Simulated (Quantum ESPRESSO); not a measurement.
# Projected density-of-states run of Ta (part 1 of 2)

- system: Ta (Im-3m, 1 atom in the cell)
- method: Kohn-Sham DFT of a periodic cell, PBEsol with D3(BJ) two-body, PseudoDojo 0.4.1 SR LDA stringent, no spin polarisation (Quantum ESPRESSO 7.5)

The structure derives from an entry of the Crystallography Open Database. The geometry was changed: volume scaled by 0.92.

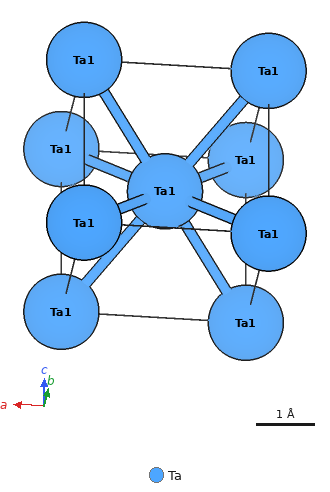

**Figure 1.** The structure (ball-and-stick view of the cell 2 times as large as that of the calculation, set on its symmetry axes, seen at an oblique angle; atoms are numbered from 1 in the order of the input). Near neighbours in the crystal (not all of them lie inside the picture): Ta has 8 Ta at 2.78 Å.

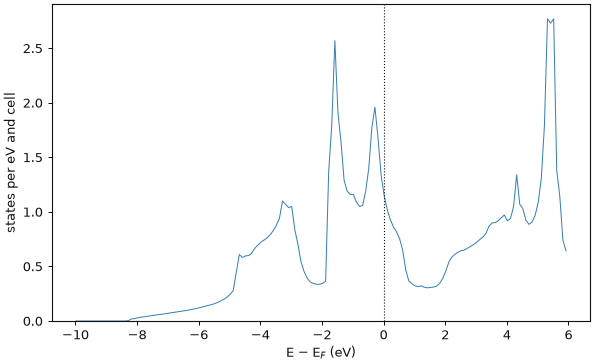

**Figure 2.** Density of states from the levels on the mesh of the run, whose fine structure reflects that mesh, with energies from the Fermi level of the run. At the top of the window the curve may fall because the computed bands end.

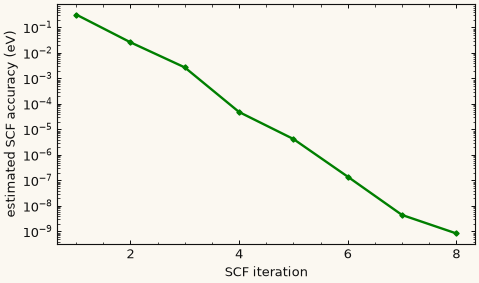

**Figure 3.** Convergence of the self-consistent field: estimated SCF accuracy against the iteration. The field takes 8 iterations in all.

These pictures come from the run below.

The input
```
&CONTROL
  calculation = 'scf'
  prefix = 'pwscf'
  outdir = './tmp'
  pseudo_dir = './pseudo'
  tprnfor = .true.
  tstress = .true.
  disk_io = 'low'
/
&SYSTEM
  space_group = 229
  A = 3.21203295
  nat = 1
  ntyp = 1
  ecutwfc = 132
  nbnd = 21
  input_dft = 'pbesol'
  occupations = 'smearing'
  smearing = 'fd'
  degauss = 0.00183747
  vdw_corr = 'grimme-d3'
  dftd3_version = 4
  dftd3_threebody = .false.
/
&ELECTRONS
  conv_thr = 2d-10
  electron_maxstep = 120
  mixing_beta = 0.5
/
ATOMIC_SPECIES
Ta   180.9479 Ta.upf
ATOMIC_POSITIONS crystal_sg
Ta     0.0000000000    0.0000000000    0.0000000000
K_POINTS automatic
11 11 11 0 0 0
```

File nscf.in
```
&CONTROL
  calculation = 'nscf'
  prefix = 'pwscf'
  outdir = './tmp'
  pseudo_dir = './pseudo'
  disk_io = 'low'
/
&SYSTEM
  space_group = 229
  A = 3.21203295
  nat = 1
  ntyp = 1
  ecutwfc = 132
  nbnd = 21
  input_dft = 'pbesol'
  occupations = 'tetrahedra_opt'
  vdw_corr = 'grimme-d3'
  dftd3_version = 4
  dftd3_threebody = .false.
/
&ELECTRONS
  conv_thr = 1d-08
  electron_maxstep = 120
  mixing_beta = 0.5
/
ATOMIC_SPECIES
Ta   180.9479 Ta.upf
ATOMIC_POSITIONS crystal_sg
Ta     0.0000000000    0.0000000000    0.0000000000
K_POINTS automatic
17 17 17 0 0 0
```

File projwfc.in
```
&PROJWFC
  prefix = 'pwscf'
  outdir = './tmp'
  filpdos = 'p'
  Emin = 11
  Emax = 36
  DeltaE = 0.05
/
```

Run as:
```bash
OMP_NUM_THREADS=1 pw.x -in pw.in > pw.out
OMP_NUM_THREADS=1 pw.x -in nscf.in > nscf.out
OMP_NUM_THREADS=1 projwfc.x -in projwfc.in > projwfc.out
```

What the program printed
```
This program is part of the open-source Quantum ESPRESSO suite
     for quantum simulation of materials; please cite
         "P. Giannozzi et al., J. Phys.:Condens. Matter 21 395502 (2009);
         "P. Giannozzi et al., J. Phys.:Condens. Matter 29 465901 (2017);
         "P. Giannozzi et al., J. Chem. Phys. 152 154105 (2020);
          URL
     in publications or presentations arising from this work. More details at

     IMPORTANT: XC functional enforced from input :
     Exchange-correlation= PBESOL
                           (   1   4  10   8   0   0   0)
     Any further DFT definition will be discarded
     Please, verify this is what you really want

     G-vector sticks info
     --------------------
     sticks:   dense  smooth     PW     G-vecs:    dense   smooth      PW
     Sum        1105    1105    321                22879    22879    3589

     Using Slab Decomposition

     bravais-lattice index     =            3
     lattice parameter (alat)  =       6.0699  a.u.
     unit-cell volume          =     111.8167 (a.u.)^3
     number of atoms/cell      =            1
     number of atomic types    =            1
     number of electrons       =        27.00
     number of Kohn-Sham states=           21
     kinetic-energy cutoff     =     132.0000  Ry
     charge density cutoff     =     528.0000  Ry
     scf convergence threshold =      2.0E-10
     mixing beta               =       0.5000
     number of iterations used =            8  plain     mixing
     Exchange-correlation= PBESOL
                           (   1   4  10   8   0   0   0)

     celldm(1)=   6.069863  celldm(2)=   0.000000  celldm(3)=   0.000000
     celldm(4)=   0.000000  celldm(5)=   0.000000  celldm(6)=   0.000000

     crystal axes: (cart. coord. in units of alat)
               a(1) = (   0.500000   0.500000   0.500000 )
               a(2) = (  -0.500000   0.500000   0.500000 )
               a(3) = (  -0.500000  -0.500000   0.500000 )

     reciprocal axes: (cart. coord. in units 2 pi/alat)
               b(1) = (  1.000000  0.000000  1.000000 )
               b(2) = ( -1.000000  1.000000  0.000000 )
               b(3) = (  0.000000 -1.000000  1.000000 )

     PseudoPot. # 1 for Ta read from file:
     Ta.upf
     Pseudo is Norm-conserving + core correction, Zval = 27.0
     Generated using ONCVPSP code by D. R. Hamann
     Using radial grid of 1432 points,  8 beta functions with:
                l(1) =   0
                l(2) =   0
                l(3) =   1
                l(4) =   1
                l(5) =   2
                l(6) =   2
                l(7) =   3
                l(8) =   3

     atomic species   valence    mass     pseudopotential
     Ta               27.00   180.94790     Ta( 1.00)

     48 Sym. Ops., with inversion, found

   Cartesian axes

     site n.     atom                  positions (alat units)
         1        Ta     tau(   1) = (   0.0000000   0.0000000   0.0000000  )

     --------------------------------------------
     DFT-D3 Dispersion Correction (no 3-body):
     --------------------------------------------
       Reference C6 values for interpolation:

         atom   Coordination number   C6
         Ta         0.000          2327.65
         Ta         1.946          1319.50
         Ta         2.899           917.54

       Values used:

         atom   Coordination number  R0_AB[au]  C6      C8
         Ta        13.130            3.872    917.54 163439.10

         Molecular C6 ( Ry / a.u.^6 ) =       917.54

     number of k points=    56  Fermi-Dirac smearing, width (Ry)=  0.0018
                       cart. coord. in units 2pi/alat
        k(    1) = (   0.0000000   0.0000000   0.0000000), wk =   0.0015026
        k(    2) = (   0.0000000  -0.0909091   0.0909091), wk =   0.0180316
        k(    3) = (   0.0000000  -0.1818182   0.1818182), wk =   0.0180316
        k(    4) = (   0.0000000  -0.2727273   0.2727273), wk =   0.0180316
        k(    5) = (   0.0000000  -0.3636364   0.3636364), wk =   0.0180316
        k(    6) = (   0.0000000  -0.4545455   0.4545455), wk =   0.0180316
        k(    7) = (  -0.0909091  -0.0909091   0.1818182), wk =   0.0360631
        k(    8) = (  -0.0909091  -0.1818182   0.2727273), wk =   0.0721262
        k(    9) = (  -0.0909091  -0.2727273   0.3636364), wk =   0.0721262
        k(   10) = (  -0.0909091  -0.3636364   0.4545455), wk =   0.0721262
        k(   11) = (  -0.0909091   0.5454545  -0.4545455), wk =   0.0360631
        k(   12) = (  -0.1818182  -0.1818182   0.3636364), wk =   0.0360631
        k(   13) = (  -0.1818182  -0.2727273   0.4545455), wk =   0.0721262
        k(   14) = (  -0.1818182   0.6363636  -0.4545455), wk =   0.0721262
        k(   15) = (  -0.2727273   0.7272727  -0.4545455), wk =   0.0360631
        k(   16) = (  -0.2727273   0.6363636  -0.3636364), wk =   0.0360631
        k(   17) = (   0.0000000   0.0000000   0.1818182), wk =   0.0090158
        k(   18) = (   0.0000000  -0.0909091   0.2727273), wk =   0.0360631
        k(   19) = (   0.0000000  -0.1818182   0.3636364), wk =   0.0360631
        k(   20) = (   0.0000000  -0.2727273   0.4545455), wk =   0.0360631
        k(   21) = (   0.0000000  -0.3636364   0.5454545), wk =   0.0360631
        k(   22) = (  -0.0909091  -0.0909091   0.3636364), wk =   0.0360631
        k(   23) = (  -0.0909091  -0.1818182   0.4545455), wk =   0.0721262
        k(   24) = (  -0.0909091  -0.2727273   0.5454545), wk =   0.0721262
        k(   25) = (  -0.0909091   0.6363636  -0.3636364), wk =   0.0360631
        k(   26) = (  -0.1818182   0.1818182   0.1818182), wk =   0.0120210
        k(   27) = (  -0.1818182  -0.1818182   0.5454545), wk =   0.0360631
        k(   28) = (  -0.1818182   0.7272727  -0.3636364), wk =   0.0721262
        k(   29) = (  -0.2727273   0.2727273   0.1818182), wk =   0.0360631
        k(   30) = (  -0.2727273   0.7272727  -0.2727273), wk =   0.0120210
        k(   31) = (  -0.3636364   0.3636364   0.1818182), wk =   0.0360631
        k(   32) = (  -0.3636364   0.2727273   0.2727273), wk =   0.0360631
        k(   33) = (   0.5454545  -0.5454545   0.1818182), wk =   0.0360631
        k(   34) = (   0.5454545  -0.6363636   0.2727273), wk =   0.0721262
        k(   35) = (   0.4545455  -0.5454545   0.2727273), wk =   0.0360631
        k(   36) = (   0.4545455  -0.6363636   0.3636364), wk =   0.0360631
        k(   37) = (   0.0000000   0.0000000   0.3636364), wk =   0.0090158
        k(   38) = (   0.0000000  -0.0909091   0.4545455), wk =   0.0360631
        k(   39) = (   0.0000000  -0.1818182   0.5454545), wk =   0.0360631
        k(   40) = (   0.0000000  -0.2727273   0.6363636), wk =   0.0360631
        k(   41) = (  -0.0909091  -0.0909091   0.5454545), wk =   0.0360631
        k(   42) = (  -0.0909091  -0.1818182   0.6363636), wk =   0.0721262
        k(   43) = (  -0.0909091   0.7272727  -0.2727273), wk =   0.0360631
        k(   44) = (  -0.1818182   0.8181818  -0.2727273), wk =   0.0360631
        k(   45) = (   0.6363636  -0.6363636   0.3636364), wk =   0.0120210
        k(   46) = (   0.5454545  -0.5454545   0.3636364), wk =   0.0360631
        k(   47) = (   0.4545455  -0.5454545   0.4545455), wk =   0.0120210
        k(   48) = (   0.0000000   0.0000000   0.5454545), wk =   0.0090158
        k(   49) = (   0.0000000  -0.0909091   0.6363636), wk =   0.0360631
        k(   50) = (   0.0000000  -0.1818182   0.7272727), wk =   0.0360631
        k(   51) = (  -0.0909091  -0.0909091   0.7272727), wk =   0.0360631
        k(   52) = (  -0.0909091   0.8181818  -0.1818182), wk =   0.0360631
        k(   53) = (   0.0000000   0.0000000   0.7272727), wk =   0.0090158
        k(   54) = (   0.0000000  -0.0909091   0.8181818), wk =   0.0360631
        k(   55) = (  -0.0909091   0.9090909  -0.0909091), wk =   0.0120210
        k(   56) = (   0.0000000   0.0000000   0.9090909), wk =   0.0090158

     Dense  grid:    22879 G-vectors     FFT dimensions: (  40,  40,  40)

     Initial potential from superposition of free atoms

     starting charge      26.9993, renormalised to      27.0000
     Starting wfcs are   17 randomized atomic wfcs +    4 random wfcs

     Self-consistent Calculation

     iteration #  1     ecut=   132.00 Ry     beta= 0.50
     Davidson diagonalization with overlap
     ethr =  1.00E-02,  avg # of iterations =  4.2

     Threshold (ethr) on eigenvalues was too large:
     Diagonalizing with lowered threshold

     Davidson diagonalization with overlap
     ethr =  8.48E-05,  avg # of iterations =  2.2

     total energy              =    -648.91417145 Ry
     estimated scf accuracy    <       0.02318946 Ry

     iteration #  2     ecut=   132.00 Ry     beta= 0.50
     Davidson diagonalization with overlap
     ethr =  8.59E-05,  avg # of iterations =  2.3

     total energy              =    -648.91654890 Ry
     estimated scf accuracy    <       0.00191970 Ry

     iteration #  3     ecut=   132.00 Ry     beta= 0.50
     Davidson diagonalization with overlap
     ethr =  7.11E-06,  avg # of iterations =  1.9

     total energy              =    -648.91657578 Ry
     estimated scf accuracy    <       0.00020129 Ry

     iteration #  4     ecut=   132.00 Ry     beta= 0.50
     Davidson diagonalization with overlap
     ethr =  7.46E-07,  avg # of iterations =  1.4

     total energy              =    -648.91659022 Ry
     estimated scf accuracy    <       0.00000351 Ry

     iteration #  5     ecut=   132.00 Ry     beta= 0.50
     Davidson diagonalization with overlap
     ethr =  1.30E-08,  avg # of iterations =  2.0

     total energy              =    -648.91659098 Ry
     estimated scf accuracy    <       0.00000031 Ry

     iteration #  6     ecut=   132.00 Ry     beta= 0.50
     Davidson diagonalization with overlap
     ethr =  1.13E-09,  avg # of iterations =  2.0

     total energy              =    -648.91659104 Ry
     estimated scf accuracy    <       0.00000001 Ry

     iteration #  7     ecut=   132.00 Ry     beta= 0.50
     Davidson diagonalization with overlap
     ethr =  4.30E-11,  avg # of iterations =  2.0

     total energy              =    -648.91659104 Ry
     estimated scf accuracy    <          3.2E-10 Ry

     iteration #  8     ecut=   132.00 Ry     beta= 0.50
     Davidson diagonalization with overlap
     ethr =  1.18E-12,  avg # of iterations =  2.8

     End of self-consistent calculation

          k = 0.0000 0.0000 0.0000 (  2899 PWs)   bands (ev):

   -41.4280  -7.0894  -7.0894  -7.0894   6.7568   6.7568   6.7568   6.8237
     6.8237   6.8237   6.8888  17.2878  26.3188  26.3188  26.3188  29.9096
    29.9096  40.4930  40.4930  40.4930  52.9387

          k = 0.0000-0.0909 0.0909 (  2867 PWs)   bands (ev):

   -41.4150  -7.2243  -7.1300  -7.0904   6.7588   6.7614   6.7618   6.8190
     6.8220   6.8222   6.8826  17.6931  26.0542  26.2286  26.7236  29.5038
    29.9089  40.8598  41.1832  41.5847  50.1702

          k = 0.0000-0.1818 0.1818 (  2880 PWs)   bands (ev):

   -41.3799  -7.5744  -7.2376  -7.0933   6.7635   6.7738   6.7750   6.8076
     6.8155   6.8193   6.8689  18.7726  25.4185  25.8089  27.9022  29.1228
    29.9668  41.4554  43.0868  43.5825  47.6329

          k = 0.0000-0.2727 0.2727 (  2866 PWs)   bands (ev):

   -41.3337  -8.0096  -7.3759  -7.0972   6.7668   6.7836   6.7902   6.8023
     6.8033   6.8184   6.8578  20.0507  24.7049  25.4078  29.3841  29.7418
    30.1845  40.7016  42.8661  45.8771  47.8410

          k = 0.0000-0.3636 0.3636 (  2854 PWs)   bands (ev):

   -41.2910  -8.3892  -7.5003  -7.1009   6.7666   6.7732   6.7869   6.8056
     6.8194   6.8209   6.8527  20.7359  24.1328  26.0145  29.8329  30.5715
    31.9965  38.9910  40.5159  46.5144  49.2297

          k = 0.0000-0.4545 0.4545 (  2868 PWs)   bands (ev):

   -41.2654  -8.6068  -7.5731  -7.1032   6.7652   6.7656   6.7773   6.8149
     6.8238   6.8311   6.8510  20.7987  23.8215  27.2970  29.8978  30.9369
    33.9705  37.7897  38.9171  43.6934  48.3093

          k =-0.0909-0.0909 0.1818 (  2875 PWs)   bands (ev):

   -41.3909  -7.4651  -7.1756  -7.1225   6.7628   6.7695   6.7707   6.8102
     6.8194   6.8196   6.8724  18.4441  25.7066  25.8196  27.5799  28.9982
    30.0733  41.4078  42.5012  43.0417  47.6754

          k =-0.0909-0.1818 0.2727 (  2870 PWs)   bands (ev):

   -41.3503  -7.8375  -7.3059  -7.1384   6.7682   6.7818   6.7851   6.7973
     6.8128   6.8175   6.8591  19.6934  25.0393  25.2844  28.8464  29.1787
    30.3703  41.6836  43.1791  44.4269  47.5076

          k =-0.0909-0.2727 0.3636 (  2858 PWs)   bands (ev):

   -41.3058  -8.2176  -7.4608  -7.1457   6.7702   6.7783   6.7924   6.7991
     6.8131   6.8189   6.8508  20.7928  24.4056  25.2411  29.2865  30.6694
    31.2800  39.9974  41.8469  46.3759  46.7409

          k =-0.0909-0.3636 0.4545 (  2861 PWs)   bands (ev):

   -41.2716  -8.4949  -7.5790  -7.1504   6.7686   6.7692   6.7813   6.8110
     6.8218   6.8266   6.8474  21.1069  23.9945  26.2370  29.7264  30.9676
    33.4981  38.5908  39.4875  44.3154  48.7666

          k =-0.0909 0.5455-0.4545 (  2868 PWs)   bands (ev):

   -41.2588  -8.5958  -7.6227  -7.1521   6.7660   6.7678   6.7758   6.8165
     6.8226   6.8325   6.8465  21.0915  23.8518  27.0249  29.6844  31.2452
    34.6727  38.0186  38.4056  43.1474  48.0786

          k =-0.1818-0.1818 0.3636 (  2858 PWs)   bands (ev):

   -41.3113  -8.1242  -7.4417  -7.1991   6.7751   6.7801   6.7891   6.7983
     6.8148   6.8158   6.8478  20.9310  24.4923  24.8652  28.8628  30.7983
    31.1652  40.6811  42.9337  45.2212  45.4386

          k =-0.1818-0.2727 0.4545 (  2857 PWs)   bands (ev):

   -41.2753  -8.3483  -7.6251  -7.2259   6.7717   6.7766   6.7860   6.8058
     6.8186   6.8227   6.8409  21.7735  24.1117  25.0825  29.3138  30.9444
    33.4889  38.9387  41.4595  43.6112  46.6703

          k =-0.1818 0.6364-0.4545 (  2859 PWs)   bands (ev):

   -41.2538  -8.4670  -7.7502  -7.2362   6.7692   6.7746   6.7778   6.8142
     6.8196   6.8306   6.8378  21.8808  23.9961  25.8329  29.6116  31.1974
    35.4762  37.1708  39.9453  42.9093  48.0532

          k =-0.2727 0.7273-0.4545 (  2872 PWs)   bands (ev):

   -41.2519  -8.3570  -7.8610  -7.2696   6.7701   6.7789   6.7815   6.8099
     6.8185   6.8294   6.8337  22.5162  24.0038  25.0829  29.7662  30.8579
    35.9205  36.8355  41.0775  42.6825  47.1947

          k =-0.2727 0.6364-0.3636 (  2872 PWs)   bands (ev):

   -41.2432  -8.3073  -8.0063  -7.2817   6.7735   6.7757   6.7787   6.8143
     6.8170   6.8306   6.8320  22.6827  24.1734  25.0202  30.0975  30.9458
    35.5148  37.5575  39.8146  43.3746  47.8759

          k = 0.0000 0.0000 0.1818 (  2871 PWs)   bands (ev):

   -41.4022  -7.2719  -7.1712  -7.1712   6.7620   6.7657   6.7657   6.8147
     6.8206   6.8206   6.8760  18.0884  26.2306  26.2306  26.7028  28.6014
    30.3776  41.8490  41.8490  42.0257  47.1113

          k = 0.0000-0.0909 0.2727 (  2874 PWs)   bands (ev):

   -41.3679  -7.5809  -7.2803  -7.1957   6.7676   6.7775   6.7782   6.8040
     6.8150   6.8173   6.8613  19.1433  25.7558  25.9128  27.7548  27.8757
    30.7281  42.3388  43.6805  43.7030  45.2266

          k = 0.0000-0.1818 0.3636 (  2870 PWs)   bands (ev):

   -41.3227  -7.9963  -7.4205  -7.1958   6.7712   6.7845   6.7926   6.8027
     6.8029   6.8159   6.8494  20.4101  25.0833  25.2594  28.2361  29.5906
    30.9568  40.6274  43.5080  46.2535  47.3604

          k = 0.0000-0.2727 0.4545 (  2854 PWs)   bands (ev):

   -41.2808  -8.3613  -7.5466  -7.1942   6.7704   6.7739   6.7862   6.8085
     6.8178   6.8205   6.8443  21.1091  24.5340  25.4392  28.9548  31.1592
    31.8598  39.1964  41.5198  45.9486  48.4469

          k = 0.0000-0.3636 0.5455 (  2860 PWs)   bands (ev):

   -41.2558  -8.5710  -7.6204  -7.1931   6.7667   6.7687   6.7765   6.8173
     6.8213   6.8318   6.8426  21.1587  24.2334  26.2948  28.9843  31.8429
    33.8636  38.5554  39.5258  43.2664  47.6948

          k =-0.0909-0.0909 0.3636 (  2861 PWs)   bands (ev):

   -41.3290  -7.8631  -7.4066  -7.2666   6.7746   6.7847   6.7934   6.7946
     6.8108   6.8128   6.8465  20.3141  25.2071  25.6551  27.5187  28.9997
    31.1150  41.2352  43.9017  45.7515  46.8200
```

Timing: the Quantum ESPRESSO run behind this needed 2 min of wall time on one thread of Arm Neoverse V1. The host was shared with other jobs, which can slow a run.
